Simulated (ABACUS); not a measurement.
C: geometry relaxation (part 2 of 2)

The same run, continued: C (Fd-3m, 2 atoms in the cell); Kohn-Sham DFT of a periodic cell, TPSS, SG15 ONCV 1.2 PBE, no spin polarisation (ABACUS 3.10.1); cutoff 1292.54 eV, 8×8×8 k-mesh, fermi-dirac of 0.05 eV. The structure derives from an entry of the Crystallography Open Database.

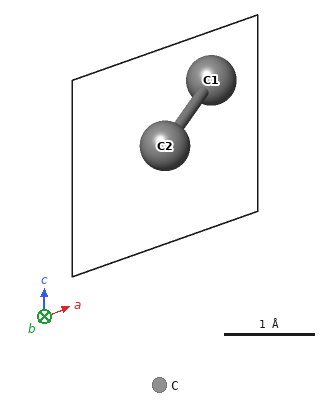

The geometry at step 1 of the log (ball-and-stick view of the cell of the calculation, along the b axis; atoms are numbered from 1 in the order of the input).

**Log, continued**
```
----------------------------------------------------------
 E_KohnSham     -22.7578743101       -309.6367649858
 E_Harris       -22.7579128097       -309.6372887993
 E_Fermi        1.1664741697         15.8706952778
----------------------------------------------------------

 PW ALGORITHM --------------- ION=   1  ELEC=   5--------------------------------

 Density error is 2.60484469931e-09
                          Error Threshold = 6.3101877491e-09
----------------------------------------------------------
     Energy           Rydberg                 eV
----------------------------------------------------------
 E_KohnSham     -22.7578744191       -309.6367664678
 E_KS(sigma->0) -22.7578744191       -309.6367664678
 E_Harris       -22.7578552498       -309.6365056563
 E_band         2.4907502464         33.8883956458
 E_one_elec     7.9174377105         107.7222664235
 E_Hartree      1.9458674109         26.4748843402
 E_xc           -7.0818293844        -96.3532318913
 E_Ewald        -25.5393501561       -347.4806853401
 E_entropy(-TS) -0.0000000000        -0.0000000000
 E_descf        0.0000000000         0.0000000000
 E_exx          0.0000000000         0.0000000000
 E_Fermi        1.1665273443         15.8714187549
----------------------------------------------------------

 charge density convergence is achieved
 final etot is -309.63676647 eV
 EFERMI = 15.871418755 eV

 STATE ENERGY(eV) AND OCCUPATIONS    NSPIN == 1
 1/8 kpoint (Cartesian) = 0.0000 0.0000 0.0000 (1243 pws)
       1       -8.43446     0.00390625
       2        13.2911     0.00390625
       3        13.2911     0.00390625
       4        13.2911     0.00390625
       5        19.1092    2.94070e-31
       6        19.1092    2.94070e-31
       7        19.1092    2.94070e-31
       8        26.8959        0.00000

 2/8 kpoint (Cartesian) = 0.034998 0.034998 0.034998 (1215 pws)
       1       -7.99693      0.0312500
       2        10.8746      0.0312500
       3        12.6426      0.0312500
       4        12.6426      0.0312500
       5        19.9679    8.19517e-38
       6        19.9679    8.19517e-38
       7        20.3667    2.81236e-41
       8        27.2520        0.00000

 3/8 kpoint (Cartesian) = 0.069995 0.069995 0.069995 (1203 pws)
       1       -6.69793      0.0312500
       2        6.65546      0.0312500
       3        11.5451      0.0312500
       4        11.5451      0.0312500
       5        21.3229    1.39290e-49
       6        21.3229    1.39290e-49
       7        21.6230    3.44852e-52
       8        28.1484        0.00000

 4/8 kpoint (Cartesian) = 0.10499 0.10499 0.10499 (1191 pws)
       1       -4.60757      0.0312500
       2        2.52350      0.0312500
       3        10.7556      0.0312500
       4        10.7556      0.0312500
       5        21.9355    6.65505e-55
       6        21.9355    6.65505e-55
       7        22.1769    5.32104e-57
       8        28.9096        0.00000

 5/8 kpoint (Cartesian) = 0.13999 0.13999 0.13999 (1194 pws)
       1       -2.59921      0.0156250
       2      -0.200188      0.0156250
       3        10.4801      0.0156250
       4        10.4801      0.0156250
       5        22.0150    6.78753e-56
       6        22.0150    6.78753e-56
       7        22.3302    1.23935e-58
       8        29.1061        0.00000

 6/8 kpoint (Cartesian) = 0.0000 0.0000 0.069995 (1219 pws)
       1       -7.85129      0.0234375
       2        11.5734      0.0234375
       3        11.5734      0.0234375
       4        11.9550      0.0234375
       5        18.6708    1.13434e-26
       6        21.3234    1.03367e-49
       7        21.3234    1.03367e-49
       8        26.8619        0.00000

[... levels at 2 further k points ...]

------------------------------------------------------------------------------------------
 TOTAL-FORCE (eV/Angstrom)
------------------------------------------------------------------------------------------
                        C1         0.0000000000         0.0000000000         0.0000000000
                        C2         0.0000000000         0.0000000000         0.0000000000
------------------------------------------------------------------------------------------

----------------------------------------------------------------
 TOTAL-STRESS (KBAR)
----------------------------------------------------------------
        -0.8121303926        -0.0000000000        -0.0000000000
         0.0000000000        -0.8121303926        -0.0000000000
         0.0000000000         0.0000000000        -0.8121303926
----------------------------------------------------------------
 TOTAL-PRESSURE: -0.812130 KBAR

 --------------------------------------------
 !FINAL_ETOT_IS -309.6367664677609355 eV
 --------------------------------------------
```

**File opt.log**
```
                Step[ FC]          Energy          fmax
BFGSLineSearch:    0[  0]     -309.636512       0.0605
BFGSLineSearch:    1[  2]     -309.636766       0.0029
```

**Standard output**
```
ABACUS v3.10.1

               Atomic-orbital Based Ab-initio Computation at UStc

 dft_functional readin is: MGGA_X_TPSS+MGGA_C_TPSS
 dft_functional in pseudopot file is: PBE
 Please make sure this is what you need
 UNIFORM GRID DIM        : 30 * 30 * 30
 UNIFORM GRID DIM(BIG)   : 30 * 30 * 30
func,idMGGA_X_TPSS 202
func,idMGGA_C_TPSS 231
 ---------------------------------------------------------
 Self-consistent calculations for electrons
 ---------------------------------------------------------
 SPIN    KPOINTS         PROCESSORS  THREADS
 1       29              4           4
 ---------------------------------------------------------
 Use plane wave basis
 ---------------------------------------------------------
 ELEMENT NATOM       XC
 C       2
 ---------------------------------------------------------
 Initial plane wave basis and FFT box
 ---------------------------------------------------------
 -------------------------------------------
 SELF-CONSISTENT :
 -------------------------------------------
 START CHARGE      : atomic
 ITER       ETOT/eV          EDIFF/eV         DRHO         DKIN
 DA1     -3.09455477e+02   0.00000000e+00   1.0725e-01   2.3728e-01
 DA2     -3.09629259e+02  -1.73782662e-01   6.2056e-03   2.0029e-02
 DA3     -3.09636594e+02  -7.33417056e-03   2.7482e-05   1.4514e-03
 DA4     -3.09636765e+02  -1.71446851e-04   5.0482e-07   1.1692e-03
 DA5     -3.09636766e+02  -1.48200898e-06   2.6048e-09   1.1422e-03
----------------------------------------------------------------
 TOTAL-STRESS (KBAR)
----------------------------------------------------------------
        -0.8121303926        -0.0000000000        -0.0000000000
         0.0000000000        -0.8121303926        -0.0000000000
         0.0000000000         0.0000000000        -0.8121303926
----------------------------------------------------------------
 TOTAL-PRESSURE: -0.812130 KBAR
```

**Trajectory as extended XYZ (Å, eV, eV/Å), 2 frames, from step=0 to step=1**
```
2
Lattice="0.0000 1.7834 1.7834 1.7834 0.0000 1.7834 1.7834 1.7834 0.0000" Properties=species:S:1:pos:R:3:forces:R:3 step=0 energy=-309.63651 pressure_GPa=1.71
C     2.6751    2.6751    2.6751    0.0000   0.0000   0.0000
C     1.7834    1.7834    1.7834    0.0000   0.0000   0.0000
2
Lattice="-0.0000 1.7858 1.7858 1.7858 -0.0000 1.7858 1.7858 1.7858 0.0000" Properties=species:S:1:pos:R:3:forces:R:3 step=1 energy=-309.63677 pressure_GPa=-0.08
C     2.6788    2.6788    2.6788    0.0000   0.0000   0.0000
C     1.7858    1.7858    1.7858    0.0000   0.0000   0.0000
```

The run was set up as follows.

**The input**
```python
"""Relaxation by an ASE optimiser with ABACUS as a small file-based calculator."""
import re
import subprocess
import numpy as np
from ase.calculators.calculator import Calculator, all_changes
from ase.filters import FrechetCellFilter
from ase.io import read
from ase.optimize import BFGSLineSearch
from ase.stress import full_3x3_to_voigt_6_stress
from ase.units import Bohr, GPa

atoms = read("POSCAR")
atoms = atoms[(-atoms.numbers).argsort(kind="stable")]  # ABACUS lists atoms element by element
pseudo = {'C': 'C_ONCV_PBE-1.2.upf'}
orbital = {}
magmoms = None
kmesh = [8, 8, 8]
params = {
    'suffix': 'C',
    'calculation': 'scf',
    'basis_type': 'pw',
    'pseudo_dir': './',
    'symmetry': 1,
    'dft_functional': 'MGGA_X_TPSS+MGGA_C_TPSS',
    'ecutwfc': 95,
    'pseudo_rcut': 10,
    'nspin': 1,
    'nbands': 8,
    'ks_solver': 'dav',
    'smearing_method': 'fd',
    'smearing_sigma': 0.00367493,
    'scf_thr': 1e-08,
    'scf_nmax': 100,
    'mixing_type': 'broyden',
    'mixing_beta': 0.7,
    'cal_force': 1,
    'cal_stress': 1,
    'mixing_tau': 1,
    'kpar': 4,
}


def write_input(atoms):
    symbols = atoms.get_chemical_symbols()
    elements = list(dict.fromkeys(symbols))
    lines = ["ATOMIC_SPECIES"] + [f"{e} {atoms.get_masses()[symbols.index(e)]:.4f} {pseudo[e]}" for e in elements]
    if orbital:
        lines += ["", "NUMERICAL_ORBITAL"] + [orbital[e] for e in elements]
    lines += ["", "LATTICE_CONSTANT", f"{1 / Bohr:.10f}", "", "LATTICE_VECTORS"]
    lines += [" ".join(f"{x:.10f}" for x in v) for v in atoms.cell]
    lines += ["", "ATOMIC_POSITIONS", "Direct"]
    for e in elements:
        lines += ["", e, "0.0", str(symbols.count(e))]
        for i, p in enumerate(atoms.get_scaled_positions(wrap=False)):
            if symbols[i] == e:
                mag = "" if magmoms is None else " mag " + " ".join(str(x) for x in (magmoms[i] if isinstance(magmoms[i], list) else [magmoms[i]]))
                lines.append(" ".join(f"{x:.10f}" for x in p) + " 1 1 1" + mag)
    open("STRU", "w").write("\n".join(lines) + "\n")
    open("KPT", "w").write("K_POINTS\n0\nGamma\n%d %d %d 0 0 0\n" % tuple(kmesh))
    open("INPUT", "w").write("INPUT_PARAMETERS\n" + "".join(f"{k:<20s}{v}\n" for k, v in params.items()))


class Abacus(Calculator):
    implemented_properties = ["energy", "free_energy", "forces", "stress"]

    def calculate(self, atoms=None, properties=("energy",), system_changes=all_changes):
        super().calculate(atoms, properties, system_changes)
        write_input(self.atoms)
        subprocess.run(['mpirun', '-np', '4', 'abacus'], check=True)
        log = open("OUT.C/running_scf.log").read()
        if "charge density convergence is achieved" not in log:
            raise RuntimeError("SCF not converged")
        rows = lambda title, n: np.array([l.split()[-3:] for l in log.split(title)[-1].split("\n")[2:2 + n]], float)
        energy = float(re.findall(r"FINAL_ETOT_IS (\S+)", log)[-1])
        stress = -rows("TOTAL-STRESS", 3) / 10 * GPa  # ABACUS prints kbar, compression positive
        self.results = dict(energy=energy, free_energy=energy, forces=rows("TOTAL-FORCE", len(self.atoms)), stress=full_3x3_to_voigt_6_stress(stress))


atoms.calc = Abacus()
opt = BFGSLineSearch(FrechetCellFilter(atoms), logfile="opt.log", trajectory="relax.traj")
print("optimiser converged:", opt.run(fmax=0.01, steps=60))
```

**File POSCAR**
```
C
1.0
    0.0000000000      1.7833700000      1.7833700000
    1.7833700000      0.0000000000      1.7833700000
    1.7833700000      1.7833700000      0.0000000000
C
2
Direct
    0.7500000000      0.7500000000      0.7500000000
    0.5000000000      0.5000000000      0.5000000000
```

**File INPUT**
```
INPUT_PARAMETERS
suffix              C
calculation         scf
basis_type          pw
pseudo_dir          ./
symmetry            1
dft_functional      MGGA_X_TPSS+MGGA_C_TPSS
ecutwfc             95
pseudo_rcut         10
nspin               1
nbands              8
ks_solver           dav
smearing_method     fd
smearing_sigma      0.00367493
scf_thr             1e-08
scf_nmax            100
mixing_type         broyden
mixing_beta         0.7
cal_force           1
cal_stress          1
mixing_tau          1
kpar                4
```

**File STRU**
```
ATOMIC_SPECIES
C 12.0110 C_ONCV_PBE-1.2.upf

LATTICE_CONSTANT
1.8897261258

LATTICE_VECTORS
-0.0000000000 1.7858376164 1.7858376164
1.7858376164 -0.0000000000 1.7858376164
1.7858376164 1.7858376164 0.0000000000

ATOMIC_POSITIONS
Direct

C
0.0
2
0.7500000000 0.7500000000 0.7500000000 1 1 1
0.5000000000 0.5000000000 0.5000000000 1 1 1
```

**File KPT**
```
K_POINTS
0
Gamma
8 8 8 0 0 0
```

Run as:
```bash
OMP_NUM_THREADS=1 python run_abacus.py > log
```

**Results in brief**

- outcome: converged
- space group (tolerance 0.01 Å): Fd-3m (227)
- electrons treated: 8
- free energy: −309.6368 eV
- Fermi energy: 15.871 eV
- gap on the k-point mesh: 4.25 eV
- pressure: −0.08 GPa
- final volume: 11.39 Å³
- largest force (length of the vector) at the end: under 0.001 eV/Å
- final cell: a = 2.526 Å, b = 2.526 Å, c = 2.526 Å, α = 60.00°, β = 60.00°, γ = 60.00°
- hardware: 4 threads of Intel Xeon (Emerald Rapids), 16 GiB of memory available, shared host
